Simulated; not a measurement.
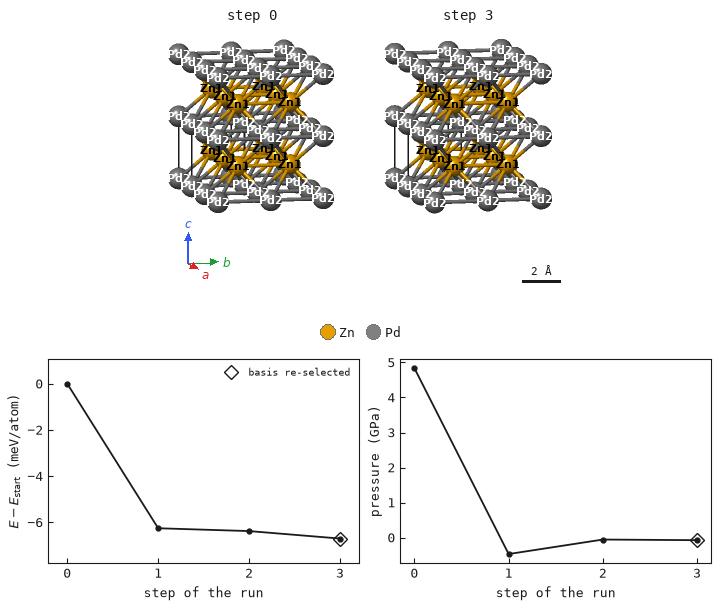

First and last geometry of a relaxation of crystalline ZnPd (set up in P4/mmm) (coarse preliminary run), with the history of the run. A ball-and-stick model of the cell of the calculation, repeated 3 × 2 × 2 with one cell outlined, seen slightly off an axis.

The calculation used DFT PBE, scalar-relativistic, plane waves, PAW. Settings: plane-wave cutoff 420 eV; k-point mesh 6 × 6 × 6; occupations gaussian; smearing width 0.1 eV; no spin polarisation; cell and atoms relaxed; force threshold 0.04 eV/Å; at most 70 steps.

Q: Did the run converge, and what did it change?

A: It converged. Over 2 accepted moves (3 points after the start) the energy falls by 6.7 meV per atom. All forces vanish by symmetry, so only the cell relaxes. Pressure: 4.84 GPa at the start and −0.07 GPa at the end. The SCF was repeated once at an unchanged geometry on a basis and grid sized afresh for the cell, which shifted the energy by 0.3 meV per atom at most. No atom moves by more than 0.005 Å relative to the cell. The volume changes by +3.2 %, with a = b 2.891 → 2.930 Å (+1.3 %), c 3.349 → 3.367 Å (+0.5 %). Some distances before and after: Pd2–Pd2 2.891 → 2.930 Å, Zn1–Zn1 2.891 → 2.930 Å, Zn1–Pd2 2.643 → 2.669 Å. The space group stays P4/mmm (No. 123). Cost: 5.7 s on 1 thread of Arm Neoverse V1, with other jobs on the host, peak memory 0.3 GiB.

| step | E − E(0), meV/atom | pressure, GPa | volume, Å³/atom | note |
| --- | --- | --- | --- | --- |
| 0 | 0.00 | 4.84 | 13.996 |  |
| 1 | -6.26 | -0.47 | 14.494 |  |
| 2 | -6.38 | -0.06 | 14.450 |  |
| 3 | -6.70 | -0.07 | 14.450 | same geometry, new basis |
